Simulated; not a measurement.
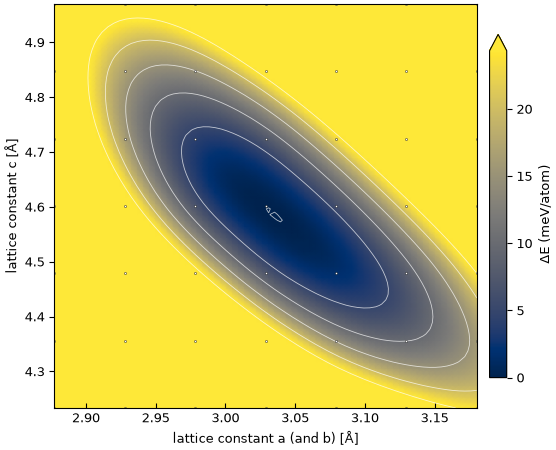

CdAu (P-6m2, No. 187; 2 atoms in the cell). The energy is mapped over the lattice constants a and c of the conventional cell. First axis: lattice constant a (and b). Second axis: lattice constant c. Nothing is relaxed (symmetry fixes all fractional coordinates). The grid has 7 × 7 points. Points are written as (first, second). Energies: meV/atom, counted from the lowest grid point. The calculation used an electronic-structure code, DFT PBEsol, scalar-relativistic, plane waves, PAW. Settings: cutoff 420 eV, k-mesh 18×18×10 in the order of the run's cell vectors, gaussian smearing 0.15 eV, no spin polarisation.

In the figure: a smooth colour map with a few white contour lines, dots at the grid points, one colour for all values above the top of the scale. Between grid points the surface is interpolated.

Question: Where is the minimum, and how stiff is the well along each coordinate?

Answer: The interpolated minimum is at lattice constant a (and b) ≈ 3.029 Å, lattice constant c ≈ 4.602 Å. The curvatures there are about 10 eV/Å² and 2 eV/Å², with a cross term of about 3.7 eV/Å² (per cell of 2 atoms). Round the minimum the valley is strongly tilted: raising lattice constant a (and b) shifts the best value of lattice constant c downwards (coupling k₁₂/√(k₁₁k₂₂) about 0.8).

The run behind this (2 atoms in its input) took 5.8 min of wall time on one thread of Intel Xeon Gold 6455B (Sapphire Rapids). The command was `dft run input.yaml --threads 1 --pin off --max-ram 2048MiB --backend cpu --events-out ev --progress --plain --runs-dir out`. The host was shared, and the program was a development build.
